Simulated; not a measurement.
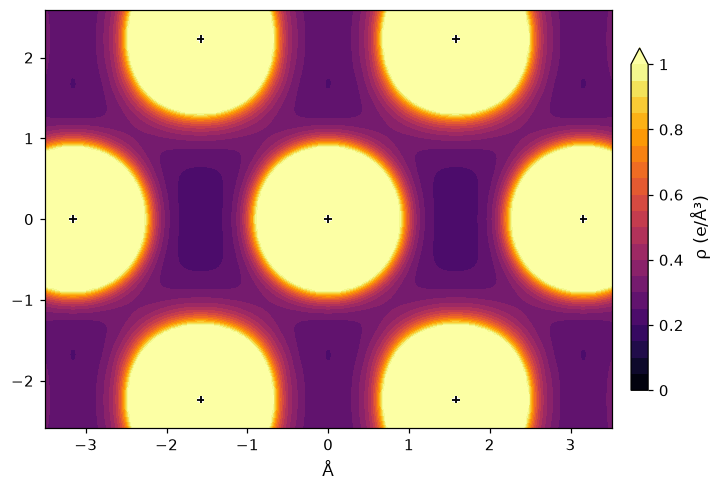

The valence pseudo-density on a plane through atoms (crosses mark nuclei in the plane).

The calculation used DFT r2SCAN, scalar-relativistic, plane waves, PAW.

Candidates:
A. ZrN, a = 4.63 Å, b = 4.63 Å, c = 4.63 Å, α = 90.00°, β = 90.00°, γ = 90.00°. Space group Fm-3m; changed on purpose from its base cell (volume × 1.03); computed pressure about −7 GPa in this cell; computed without spin polarisation.
B. NbRu, a = 3.16 Å, b = 3.16 Å, c = 3.16 Å, α = 90.00°, β = 90.00°, γ = 90.00°. Space group Pm-3m; computed without spin polarisation.

> Which system is this?

Candidate B: NbRu on the (011̄) plane of the conventional cell, which holds Nb and Ru. Nb–Ru (2.74 Å): the density is about 0.35 e/Å³ at the midpoint.

Wall times with 2 atoms in the input: r2SCAN single point, 7.4 s; r2SCAN cell relaxation, 55 s. They ran on one thread (processor not recorded). This isn't a like-for-like benchmark. The program was a development build.
